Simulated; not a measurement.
NiO

The calculation's input:

```
crystal:
  lattice:
    - [0.0, 2.0859016414, 2.0859016414]
    - [2.0859016414, 0.0, 2.0859016414]
    - [2.0859016414, 2.0859016414, 0.0]
  atoms:
    - { symbol: Ni, position: [0.0, 0.0, 0.0], spin: 1.0 }
    - { symbol: O, position: [0.5, 0.5, 0.5] }
hamiltonian:
  xc: pbe
  pseudopotentials: { kind: paw }
magnetization:
  spin_polarized: true
kpoints:
  mp_grid: { grid: [11, 11, 11] }
  band_path:
    path:
      - [[0.0, 0.0, 0.0], [0.5, 0.0, 0.5], [0.5, 0.25, 0.75], [0.375, 0.375, 0.75], [0.0, 0.0, 0.0], [0.5, 0.5, 0.5], [0.625, 0.25, 0.625], [0.5, 0.25, 0.75], [0.5, 0.5, 0.5], [0.375, 0.375, 0.75]]
      - [[0.625, 0.25, 0.625], [0.5, 0.0, 0.5]]
    npoints: 14
scf:
  occupations: { method: fermi_dirac, width: 0.05 }
  n_extra_bands: 6
output:
  forces: true
  stress: true
  eigenvalues: true
  fatbands: true
  write_density: true
  write_potential: true
  elf: true
  volumetric_format: npy
```

Launched as:

```sh
dft run input.yaml --threads 2 --pin off --max-ram 5632MiB --backend cpu --events-out ev --progress --plain --runs-dir out
```

Below, planes, directions and counts refer to the conventional cell (a = 4.17 Å, b = 4.17 Å, c = 4.17 Å, α = 90.00°, β = 90.00°, γ = 90.00°).

Space group Fm-3m; computed pressure about 6 GPa in this cell; spin-polarised.

Method: Kohn-Sham DFT of a periodic cell, PBE, built-in PAW.

### What can the converged valence pseudo-density, electron localisation function and spin density tell about the bonding?

Ni–O (2.09 Å): the density is about 0.45 e/Å³ at the midpoint; the ELF peaks at about 0.80 in the valence shell of O, 0.6 Å from its nucleus, and is about 0.15 at the midpoint: no shared electron pair shows on this line.
The largest spin moments sit on Ni: +1.4 μB (×4) in one cell of 8 atoms, with smaller moments on other sites: O (up to +0.27 μB): parallel main moments, as they must be, since the calculation's own cell holds one magnetic site. The cell of the calculation (2 atoms) carries 1.7 μB of net spin moment.

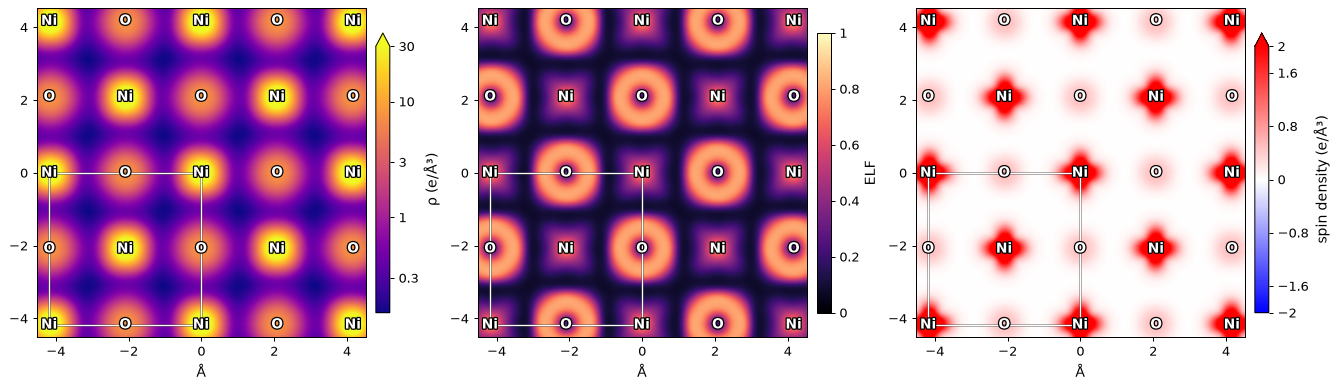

Computed valence pseudo-density, electron localisation function and spin density on the (010) plane of the conventional cell, in this order. 

The density is the valence pseudo-density of a PAW calculation; it isn't the true density close to the nuclei.

Run time: the PBE band structure behind this (2 atoms in its input) took 4.7 s of wall time on 2 threads of Arm Neoverse V1, with a peak memory of 0.3 GiB. The host was shared with other jobs. The program was a development build.
